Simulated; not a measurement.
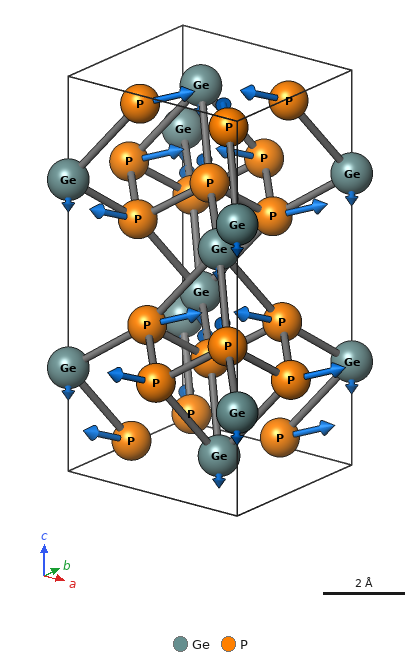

Lattice vibrations of a crystal of GeP3, space group R-3m (No. 166), at the zone centre. The optical levels lie at 102 (×2), 106, 144, 146, 150 (×2), 165 (×2), 240 (×2), 257 (×2), 305, 328, 363, 385 (×2), 394 (×2), 403 cm⁻¹. One mode is drawn. Displacements are drawn as blue arrows; their common scale and sign are arbitrary. Style: ball-and-stick. Shown: the conventional cell (3 times the calculation's cell), slightly off an axis. Lengths and directions refer to the drawn axes.

Theory: DFT PBE, scalar-relativistic, plane waves, PAW. Settings: plane-wave cutoff 420 eV; k-point mesh 6 × 6 × 6; occupations fermi dirac; smearing width 0.15 eV; no spin polarisation.

The frequencies depend somewhat on the k-mesh and the smearing.

### To which level does it belong?

The level at 328 cm⁻¹. This is the A₂u mode, optical level 10 of 14, counted from below, infrared-active by symmetry. The kinetic energy is shared as P 91 %, Ge 9 %. The crystal is a metal, so free carriers screen the infrared response.

Timing: the PBE phonon run behind this took 5.4 min (wall time) on one thread of Intel Xeon Platinum 8488C (Sapphire Rapids), with a peak memory of 2 GiB. Command: `dft run input.yaml --threads 1 --pin off --max-ram 2560MiB --backend cpu --events-out ev --progress --plain --runs-dir out`. The host was shared with other jobs. The program was a development build.
